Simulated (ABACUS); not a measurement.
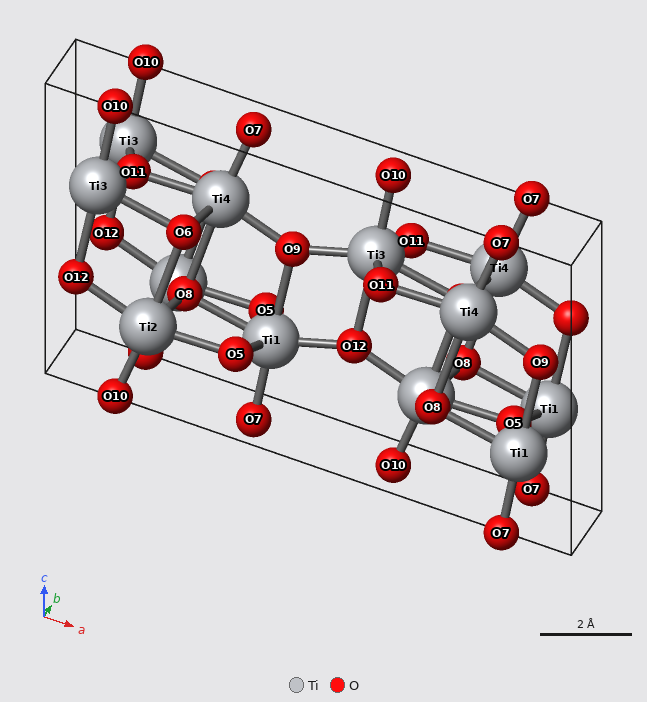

*The structure (ball-and-stick view of the cell 2 times as large as that of the calculation, set on its symmetry axes, seen slightly off an axis; atoms are numbered from 1 in the order of the input). An atom can appear more than once, as a periodic image.*

**Run report: TiO2, single-point calculation (part 1 of 2)**

System: TiO2 (C2/m, 12 atoms in the cell).
Method: Kohn-Sham DFT of a periodic cell, PBE, PseudoDojo NC SR 0.4.1 PBE standard, no spin polarisation (ABACUS 3.10.1).

The structure derives from a Materials Project entry. Some settings of this run were made unusual or wrong on purpose.

### Input
```
INPUT_PARAMETERS
suffix              TiO2
calculation         scf
basis_type          lcao
pseudo_dir          ./
orbital_dir         ./
symmetry            1
dft_functional      pbe
ecutwfc             100
pseudo_rcut         7
nspin               1
nbands              58
ks_solver           genelpa
smearing_method     fd
smearing_sigma      0.00367493
scf_thr             1e-07
scf_nmax            100
mixing_type         broyden
mixing_beta         0.7
cal_force           1
cal_stress          1
out_mul             1
gamma_only          1
```

### File STRU
```
ATOMIC_SPECIES
Ti 47.8670 Ti.upf
O 15.9990 O.upf

NUMERICAL_ORBITAL
Ti_confined-atom_7au_3s2p2d1f.orb
O_confined-atom_6au_2s2p1d.orb

LATTICE_CONSTANT
1.8897261246

LATTICE_VECTORS
6.1535771931 -1.8834685000 0.0000000000
6.1535771931 1.8834685000 0.0000000000
-1.9283261078 0.0000000000 6.3289668713

ATOMIC_POSITIONS
Direct

Ti
0.0
4
0.9000710000 0.9000710000 0.2896020000 1 1 1
0.1952860000 0.1952860000 0.2837620000 1 1 1
0.0999290000 0.0999290000 0.7103980000 1 1 1
0.8047140000 0.8047140000 0.7162380000 1 1 1

O
0.0
8
0.3619310000 0.3619310000 0.2933970000 1 1 1
0.2634885000 0.2634885000 0.6525000000 1 1 1
0.8671885000 0.8671885000 0.9952910000 1 1 1
0.7365115000 0.7365115000 0.3475000000 1 1 1
0.9416475000 0.9416475000 0.6300210000 1 1 1
0.1328115000 0.1328115000 0.0047090000 1 1 1
0.6380690000 0.6380690000 0.7066030000 1 1 1
0.0583525000 0.0583525000 0.3699790000 1 1 1
```

### File KPT
```
K_POINTS
0
Gamma
6 6 3 0 0 0
```

Machine: 4 threads of Intel Xeon (Granite Rapids), 32 GiB of memory available, shared host.

Launch command:
```bash
OMP_NUM_THREADS=4 abacus > log
```

### The program's output
```
ABACUS v3.10.1

               Atomic-orbital Based Ab-initio Computation at UStc

 ------------------------------------------------------------------------------------

 READING GENERAL INFORMATION
                           global_out_dir = OUT.TiO2/
                           global_in_card = INPUT
                               pseudo_dir = ./
                              orbital_dir = ./
                                    DSIZE = 1
                                    GSIZE = 1

 READING UNITCELL INFORMATION
                                    ntype = 2
                  lattice constant (Bohr) = 1.88973
              lattice constant (Angstrom) = 1

 READING ATOM TYPE 1
                               atom label = Ti
                      L=0, number of zeta = 3
                      L=1, number of zeta = 2
                      L=2, number of zeta = 2
                      L=3, number of zeta = 1
             number of atom for this type = 4

 READING ATOM TYPE 2
                               atom label = O
                      L=0, number of zeta = 2
                      L=1, number of zeta = 2
                      L=2, number of zeta = 1
             number of atom for this type = 8

                        TOTAL ATOM NUMBER = 12
DIRECT COORDINATES
    atom                   x                   y                   z     mag                  vx                  vy                  vz
taud_Ti1            0.9000710000        0.9000710000        0.2896020000  0.0000        0.0000000000        0.0000000000        0.0000000000
taud_Ti2            0.1952860000        0.1952860000        0.2837620000  0.0000        0.0000000000        0.0000000000        0.0000000000
taud_Ti3            0.0999290000        0.0999290000        0.7103980000  0.0000        0.0000000000        0.0000000000        0.0000000000
taud_Ti4            0.8047140000        0.8047140000        0.7162380000  0.0000        0.0000000000        0.0000000000        0.0000000000
taud_O1            0.3619310000        0.3619310000        0.2933970000  0.0000        0.0000000000        0.0000000000        0.0000000000
taud_O2            0.2634885000        0.2634885000        0.6525000000  0.0000        0.0000000000        0.0000000000        0.0000000000
taud_O3            0.8671885000        0.8671885000        0.9952910000  0.0000        0.0000000000        0.0000000000        0.0000000000
taud_O4            0.7365115000        0.7365115000        0.3475000000  0.0000        0.0000000000        0.0000000000        0.0000000000
taud_O5            0.9416475000        0.9416475000        0.6300210000  0.0000        0.0000000000        0.0000000000        0.0000000000
taud_O6            0.1328115000        0.1328115000        0.0047090000  0.0000        0.0000000000        0.0000000000        0.0000000000
taud_O7            0.6380690000        0.6380690000        0.7066030000  0.0000        0.0000000000        0.0000000000        0.0000000000
taud_O8            0.0583525000        0.0583525000        0.3699790000  0.0000        0.0000000000        0.0000000000        0.0000000000

                          Volume (Bohr^3) = 990.023
                             Volume (A^3) = 146.706

 Lattice vectors: (Cartesian coordinate: in unit of a_0)
             +6.15358            -1.88347                  +0
             +6.15358            +1.88347                  +0
             -1.92833                  +0            +6.32897
 Reciprocal vectors: (Cartesian coordinate: in unit of 2 pi/a_0)
           +0.0812536           -0.265468          +0.0247565
           +0.0812536           +0.265468          +0.0247565
                   -0                  -0           +0.158004
 The esolver type has been set to : ksdft_lcao

                PAO radial cut off (Bohr) = 7

 Read in pseudopotential file is Ti.upf
                     pseudopotential type = NC
          exchange-correlation functional = PBE
                 nonlocal core correction = 1
                        valence electrons = 12
                                     lmax = 2
                           number of zeta = 4
                     number of projectors = 6
                           L of projector = 0
                           L of projector = 0
                           L of projector = 1
                           L of projector = 1
                           L of projector = 2
                           L of projector = 2
                PAO radial cut off (Bohr) = 7

 Read in pseudopotential file is O.upf
                     pseudopotential type = NC
          exchange-correlation functional = PBE
                 nonlocal core correction = 1
                        valence electrons = 6
                                     lmax = 2
                           number of zeta = 2
                     number of projectors = 5
                           L of projector = 0
                           L of projector = 0
                           L of projector = 1
                           L of projector = 1
                           L of projector = 2
     initial pseudo atomic orbital number = 72

 SETUP THE ELECTRONS NUMBER
            electron number of element Ti = 12
      total electron number of element Ti = 48
             electron number of element O = 6
       total electron number of element O = 48
            AUTOSET number of electrons:  = 96
                           occupied bands = 48
                                   NLOCAL = 208
                                   NBANDS = 58
                                   NBANDS = 58
                                   NLOCAL = 208

%%%%%%%%%%%%%%%%%%%%%%%%%%%%%%%%%%%%%%%%%%%%%%%%%%%%%%%%%%%%%%%%%%%%%%%%%%%%%%%%%%%%%%%%%%%%%%%%%%%%%%%%%%
 Warning: the number of valence electrons in pseudopotential > 4 for Ti: [Ar] 3d2 4s2
 Pseudopotentials with additional electrons can yield (more) accurate outcomes, but may be less efficient.
 If you're confident that your chosen pseudopotential is appropriate, you can safely ignore this warning.
%%%%%%%%%%%%%%%%%%%%%%%%%%%%%%%%%%%%%%%%%%%%%%%%%%%%%%%%%%%%%%%%%%%%%%%%%%%%%%%%%%%%%%%%%%%%%%%%%%%%%%%%%%

 SETUP THE PLANE WAVE BASIS
 energy cutoff for charge/potential (unit:Ry) = 400
            fft grid for charge/potential = [ 80, 80, 80 ]
                        fft grid division = [ 4, 4, 4 ]
        big fft grid for charge/potential = [ 20, 20, 20 ]
                                     nbxx = 8000
                                     nrxx = 512000

 SETUP PLANE WAVES FOR CHARGE/POTENTIAL
                    number of plane waves = 133779
                         number of sticks = 2633

 PARALLEL PW FOR CHARGE/POTENTIAL
     PROC   COLUMNS(POT)             PW
        1           2633         133779
 --------------- sum -------------------
        1           2633         133779
                            number of |g| = 34556
                                  max |g| = 36.1822
                                  min |g| = 0

----------- Double Check Mixing Parameters Begin ------------
mixing_type: broyden
mixing_beta: 0.7
mixing_gg0: 1
mixing_gg0_min: 0.1
mixing_ndim: 8
----------- Double Check Mixing Parameters End ------------

 LATTICE VECTORS: (CARTESIAN COORDINATE: IN UNIT OF A0)
             +6.15358            -1.88347                  +0
             +6.15358            +1.88347                  +0
             -1.92833                  +0            +6.32897
                       right hand lattice = 1
                                   NORM_A = 6.43537
                                   NORM_B = 6.43537
                                   NORM_C = 6.61621
                           ALPHA (DEGREE) = 106.182
                           BETA  (DEGREE) = 106.182
                           GAMMA (DEGREE) = 34.0363

 The lattice vectors have been changed (STRU_SIMPLE.cif)

(for optimal symmetric configuration:)
                             BRAVAIS TYPE = 13
                     BRAVAIS LATTICE NAME = 13. Monoclinic A (base-center)
                                    ibrav = 13
                                    IBRAV = 13
                                  BRAVAIS = BASE CENTERED MONOLINIC CELL
                       LATTICE CONSTANT A = 12.3072
                                B/A RATIO = 0.306077
                                C/A RATIO = 0.987743
                                COS(BETA) = -0.853781
Original cell was already a primitive cell.
                        ROTATION MATRICES = 4
              PURE POINT GROUP OPERATIONS = 4
                   SPACE GROUP OPERATIONS = 4
                                       C2 = 1
                                       C3 = 0
                                       C4 = 0
                                       C6 = 0
                                       S1 = 1
                                       S3 = 0
                                       S4 = 0
                                       S6 = 0
                              POINT GROUP = C_2h
                                       C2 = 1
                                       C3 = 0
                                       C4 = 0
                                       C6 = 0
                                       S1 = 1
                                       S3 = 0
                                       S4 = 0
                                       S6 = 0
               POINT GROUP IN SPACE GROUP = C_2h

 SETUP K-POINTS
                                    nspin = 1
                   Input type of k points = Monkhorst-Pack(Gamma)
                                   nkstot = 1
                       right hand lattice = 1
(for reciprocal lattice: )
                             BRAVAIS TYPE = 13
                     BRAVAIS LATTICE NAME = 13. Monoclinic A (base-center)
                                    ibrav = 13
                       right hand lattice = 1
(for k-lattice: )
                             BRAVAIS TYPE = 13
                     BRAVAIS LATTICE NAME = 13. Monoclinic A (base-center)
                                    ibrav = 13
                       right hand lattice = 1
                        ROTATION MATRICES = 4
                               nkstot_ibz = 1
K-POINTS REDUCTION ACCORDING TO SYMMETRY
     IBZ    DIRECT_X    DIRECT_Y    DIRECT_Z  WEIGHT  ibz2bz
       1  0.00000000  0.00000000  0.00000000  1.0000       0

                               nkstot now = 1
[... K-POINTS DIRECT COORDINATES: 1 rows ...]

           k-point number in this process = 1
       minimum distributed K point number = 1
[... stars of the k points ...]

[... K-POINTS CARTESIAN COORDINATES: 1 rows ...]

[... K-POINTS DIRECT COORDINATES: 1 rows ...]

 SETUP PLANE WAVES FOR WAVE FUNCTIONS
     energy cutoff for wavefunc (unit:Ry) = 100
              fft grid for wave functions = [ 80, 80, 80 ]
                    number of plane waves = 16741
                         number of sticks = 663

 PARALLEL PW FOR WAVE FUNCTIONS
     PROC   COLUMNS(POT)             PW
        1            663          16741
 --------------- sum -------------------
        1            663          16741

 SET NONLOCAL PSEUDOPOTENTIAL PROJECTORS
 SET NONLOCAL PSEUDOPOTENTIAL PROJECTORS
 max number of nonlocal projetors among all species is 6

 -------------------------------------------
 SELF-CONSISTENT
 -------------------------------------------

 SETUP SEARCHING RADIUS FOR PROGRAM TO SEARCH ADJACENT ATOMS
                  longest orb rcut (Bohr) = 7
   longest nonlocal projector rcut (Bohr) = 1.7
                     search radius (Bohr) = 14
              searching radius is (Bohr)) = 14
         searching radius unit is (Bohr)) = 1.89
                         PeriodicBoundary = 1
                        Radius(unit:lat0) = 7.41
                                   glayer = [ 4, 4, 3 ]
                             glayer_minus = [ 3, 3, 2 ]

Find the coordinate range of the input atom(unit:lat0).
                                  min_tau = [ -40.9, -11.3, -12.6 ]
                                  max_tau = [ 51.3, 11.3, 19 ]
                                BoxNumber = [ 7, 7, 5 ]

 SETUP EXTENDED REAL SPACE GRID FOR GRID INTEGRATION
                          real space grid = [ 80, 80, 80 ]
                 big cell numbers in grid = [ 20, 20, 20 ]
             meshcell numbers in big cell = [ 4, 4, 4 ]
                        extended fft grid = [ 21, 21, 12 ]
                dimension of extened grid = [ 63, 63, 45 ]
                            UnitCellTotal = 75
              Atom number in sub-FFT-grid = 12
    Local orbitals number in sub-FFT-grid = 208
                                 init_chg = atomic

 LCAO ALGORITHM --------------- ION=   1  ELEC=   1--------------------------------

K-S equation was solved by genelpa2

eigenvalues were copied to ekb

 Density error is 0.178889291439
----------------------------------------------------------
     Energy           Rydberg                 eV
----------------------------------------------------------
 E_KohnSham     -737.3578280825      -10032.2679268265
 E_Harris       -738.9878584590      -10054.4456278599
 E_Fermi        0.3565146346         4.8506304515
----------------------------------------------------------

 LCAO ALGORITHM --------------- ION=   1  ELEC=   2--------------------------------

K-S equation was solved by genelpa2

eigenvalues were copied to ekb

 Density error is 0.439928259646
----------------------------------------------------------
     Energy           Rydberg                 eV
----------------------------------------------------------
 E_KohnSham     -730.3453794019      -9936.8586678379
 E_Harris       -678.0425061709      -9225.2415701241
 E_Fermi        0.5588613505         7.6036987587
----------------------------------------------------------

 LCAO ALGORITHM --------------- ION=   1  ELEC=   3--------------------------------

K-S equation was solved by genelpa2

eigenvalues were copied to ekb

 Density error is 0.0860814742455
----------------------------------------------------------
     Energy           Rydberg                 eV
```
